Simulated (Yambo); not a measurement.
System: rocksalt PbS, space group Fm-3m (No. 225), 2 atoms in the primitive cell; cubic a = 5.931 Å. Starting point: LDA, PseudoDojo 0.4.1 SR LDA standard, no spin polarisation, no spin-orbit coupling, 4×4×4 k mesh, 762 eV cutoff, fixed occupations (Yambo). Many-body step: GW with frequency dependence of W plasmon pole, bands in the response 90, bands in the self-energy 90, cutoff of the response matrix 5 Ry and cutoff of exchange and Vxc 56 Ry.

In LDA the smallest gap over these k points is 0.24 eV, with direct gaps of 0.24 eV at L, 3.05 eV at W and 7.19 eV at X.

### What does GW give?

Over the k points that were corrected, the smallest gap goes from 0.24 eV in LDA (direct at L) to 0.48 eV in GW (direct at L), a change of +0.24 eV. Counted from the valence top, the lowest empty level moves by +0.24 eV at L, +0.28 eV at W and +0.66 eV at X; over the 8 points that were corrected the shifts run from +0.24 to +0.66 eV: a spread of 0.42 eV on a mean of 0.35 eV, so one scissor shift doesn't describe this level. The top filled level also moves against the valence top, by −0.29 eV at X. The quasiparticle weight (renormalisation factor) lies between 0.77 and 0.82 for the top filled and first empty levels.

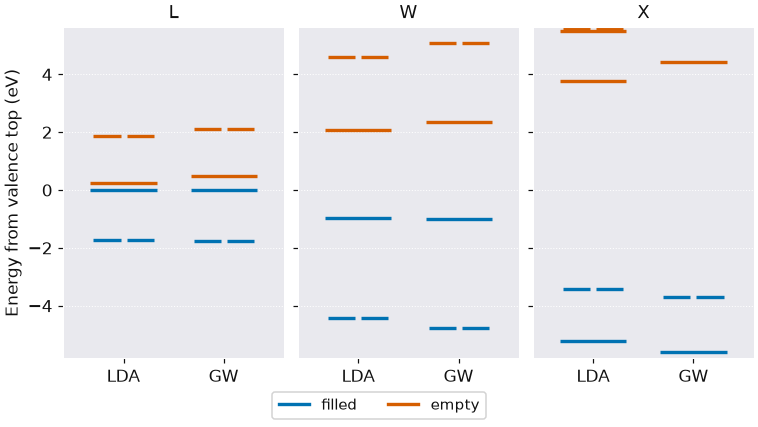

Levels at L, W and X in LDA and in GW, each set counted from its own valence top. Only the states that were corrected are drawn, so degenerate partners can be missing.

| k point | LDA direct gap (eV) | GW direct gap (eV) |
| --- | --- | --- |
| L | 0.24 | 0.48 |
| W | 3.05 | 3.37 |
| X | 7.19 | 8.14 |

The k mesh is coarse (spacing up to 0.46 Å⁻¹), so the values aren't converged. The potentials hold a filled d shell without the s and p states of that shell, which can shift GW gaps by tenths of an eV, either way. Between passes the levels were reset to the linearisation about the Kohn-Sham level, since this version mixes two points of expansion; the levels printed in its table differ. Spin-orbit coupling is left out, which matters for Pb. Bands, cutoffs and mesh are finite, so these values aren't at the basis limit.

Time and hardware: the Yambo run behind this (2 atoms in its input) took 6.9 min of wall time on one thread of Arm Neoverse V1. The host was shared with other jobs, which can slow a run. The ground-state run before it isn't counted.
